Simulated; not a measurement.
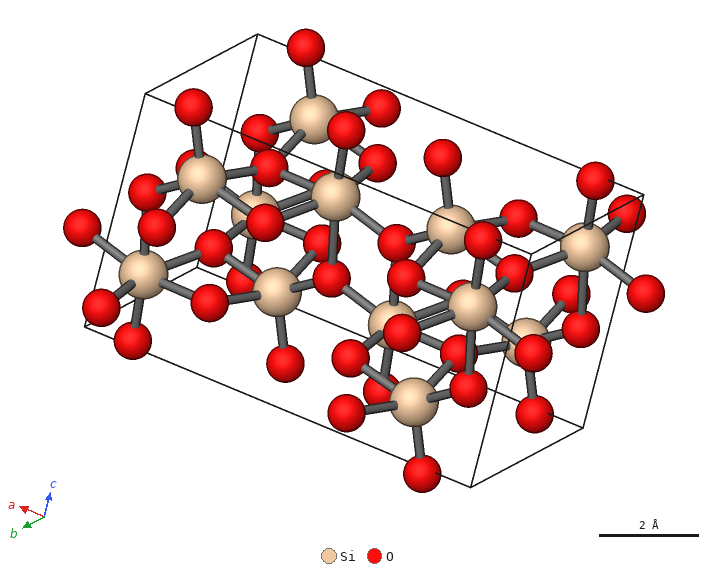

Structure drawing (ball-and-stick), viewed from a general direction. The box is the conventional unit cell; atoms on or close to its faces, edges and corners are drawn wherever they repeat. A few atoms beyond the faces are included. Cell: a = 10.503 Å, b = 3.451 Å, c = 6.188 Å, α = 90.00°, β = 105.48°, γ = 90.00°.

In words:

The stoichiometry is SiO₂. The lattice is base-centred monoclinic and the space group C2/m (No. 12). In the cell are 8 Si, 16 O, which makes 8 formula units. Si takes two kinds of site: 4i with five O at about 1.6 to 1.8 Å; 4i with six O at about 1.7 to 1.9 Å. Within bonding distance, the neighbour counts come to O 2 to 3 (mean 2.8). The bonds build a three-dimensional framework.

The structure comes from a structure listed in the Materials Project, with elements exchanged, so it need not be a known form of the compound. Earlier steps of the study, as a rule a relaxation of our own, may have changed the cell and positions, so they can lie some per cent off the listed ones. The program was used for an electronic-structure calculation on it.

Timing: the run behind this (12 atoms in its input, 3 SCF iterations) took 61 s of wall time on 2 threads of Arm Neoverse V2, with a peak memory of 0.99 GiB. The command was `dft run input.yaml --threads 2 --pin off --max-ram 5120MiB --backend cpu --events-out ev --progress --plain --runs-dir out`. The host was shared with other jobs. The program was a development build.
